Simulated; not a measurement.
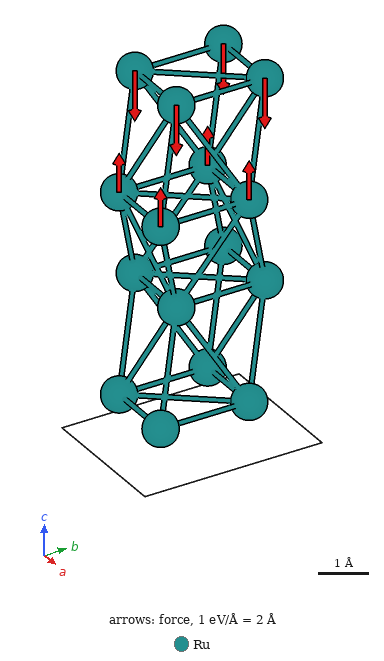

Starting geometry of a slab of composition Ru (cut from the P6_3/mmc phase) with the computed forces as red arrows. Style: ball-and-stick. Shown: the cell of the calculation, outlined in the plane, without the vacuum, slightly off an axis.

Case: clean slab, lower half held. The slab is the (0 0 1) face of Ru. 8 atoms are held fixed.

All numbers below come from DFT PBE+D3(BJ), scalar-relativistic, plane waves, PAW.

Input
```yaml
crystal:
  lattice:
    - [5.3951895498, 0.0, 0.0]
    - [-2.6975947749, 4.6723712083, 0.0]
    - [0.0, 0.0, 23.398726996]
  atoms:
    - { symbol: Ru, position: [0.3333333333, 0.1666666667, 0.3632676257] }
    - { symbol: Ru, position: [0.3333333333, 0.6666666667, 0.3632676257] }
    - { symbol: Ru, position: [0.8333333333, 0.1666666667, 0.3632676257] }
    - { symbol: Ru, position: [0.8333333333, 0.6666666667, 0.3632676257] }
    - { symbol: Ru, position: [0.1666666667, 0.3333333333, 0.4544225419] }
    - { symbol: Ru, position: [0.1666666667, 0.8333333333, 0.4544225419] }
    - { symbol: Ru, position: [0.6666666667, 0.3333333333, 0.4544225419] }
    - { symbol: Ru, position: [0.6666666667, 0.8333333333, 0.4544225419] }
    - { symbol: Ru, position: [0.3333333333, 0.1666666667, 0.5455774581] }
    - { symbol: Ru, position: [0.3333333333, 0.6666666667, 0.5455774581] }
    - { symbol: Ru, position: [0.8333333333, 0.1666666667, 0.5455774581] }
    - { symbol: Ru, position: [0.8333333333, 0.6666666667, 0.5455774581] }
    - { symbol: Ru, position: [0.1666666667, 0.3333333333, 0.6367323743] }
    - { symbol: Ru, position: [0.1666666667, 0.8333333333, 0.6367323743] }
    - { symbol: Ru, position: [0.6666666667, 0.3333333333, 0.6367323743] }
    - { symbol: Ru, position: [0.6666666667, 0.8333333333, 0.6367323743] }
basis:
  ecutwfc: 420
kpoints:
  mp_grid: { grid: [6, 6, 1] }
hamiltonian:
  xc: pbe
  dispersion: d3bj
scf:
  occupations: { method: gaussian, width: 0.1 }
output:
  forces: true
  eigenvalues: true
  write_density: true
  write_potential: true
  elf: true
  volumetric_format: npy
relax:
  adjacent_minimum: "off"
  f_tol: 0.03
  max_steps: 70
  constraints: [{ sites: [0, 1, 2, 3, 4, 5, 6, 7] }]
efield:
  axis: 3
  dipole_correction: true
  ramp_width: 0.04
```

Command:
```bash
dft run input.yaml --threads 4 --pin off --max-ram 10240MiB --backend cpu --events-out ev --progress --plain --runs-dir out
```

> What follows when this structure is relaxed?

It isn't relaxed: the largest force vector, on Ru atoms, is 0.54 eV/Å. The final displacements follow the starting forces only in part (cosine between the two patterns 0.75). The largest moves, 0.060 Å, are those of Ru13, Ru14, Ru15 and Ru16. Ru13 goes along the normal (−c). The cell doesn't change. Near-neighbour distances that change, for instance: Ru10–Ru13 2.641 → 2.596 Å. The energy falls by 63.0 meV per cell of the calculation in 2 accepted moves (3 points after the start). The largest force component left free by the constraints goes from 0.54 to 0.016 eV/Å. 1 step only repeated the SCF at the same geometry.

A run of the PBE+D3(BJ) relaxation behind this (16 atoms in its input) took 2.3 min of wall time on 4 threads of Arm Neoverse N1, with a peak memory of 2 GiB. The host was shared with other jobs. The program was a development build.
